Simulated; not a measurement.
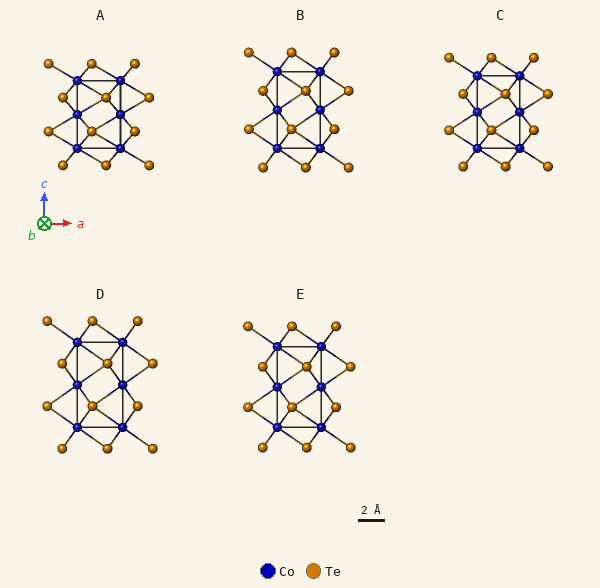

5 geometries from one relaxation of crystalline CoTe (a generated structure, set up in P6_3/mmc) (coarse preliminary run), in shuffled order. A ball-and-stick model of the cell of the calculation, seen along the b axis.

Case: Mg → Co on all its sites, cell and atoms relaxed.

Theory: DFT PBEsol, scalar-relativistic, plane waves, PAW. Settings: plane-wave cutoff 420 eV; k-point mesh 6 × 6 × 4; occupations gaussian; smearing width 0.1 eV; collinear spin; cell and atoms relaxed; force threshold 0.05 eV/Å; at most 60 steps.

Order the frames from highest to lowest energy.

Answer. D, E, B, C, A. They are steps 0, 1, 2, 3, 6, at +573 meV per atom, +327 meV per atom, +126 meV per atom, +33.8 meV per atom relative to the last. No atom moves by more than 0.005 Å relative to the cell. The drawn cell changes as follows: a = b 4.029 → 3.842 Å (−4.6 %), c 6.559 → 5.222 Å (−20.4 %); the volume changes by −27.6 %. Near-neighbour distances that change, for instance: Te–Te 4.021 → 3.426 Å, Co–Te 2.846 → 2.574 Å. Among the angles between lasting bonds that change: Co–Te–Co 70.4° → 61.0°, Co–Te–Co 90.1° → 96.6°, Te–Co–Te 89.9° → 83.4°. The space group stays P6_3/mmc (No. 194). Over 5 accepted moves (6 points after the start) the energy falls by 573 meV per atom. All forces vanish by symmetry, so only the cell relaxes. The pressure goes from −15.75 to 0.07 GPa. At 1 point the geometry stayed and the basis and grid were re-selected for the new cell (energy shift of 1.6 meV per atom at most each time). The program noted that the starting moments weren't kept.

Time and hardware: the PBEsol cell relaxation behind this (4 atoms in its input) took 3 min (wall time) on one thread of Arm Neoverse N1, with a peak memory of 0.49 GiB. Command: `dft run input.yaml --threads 1 --pin off --max-ram 2560MiB --backend cpu --events-out ev --progress --plain --runs-dir out`. The host was shared with other jobs. The program was a development build.
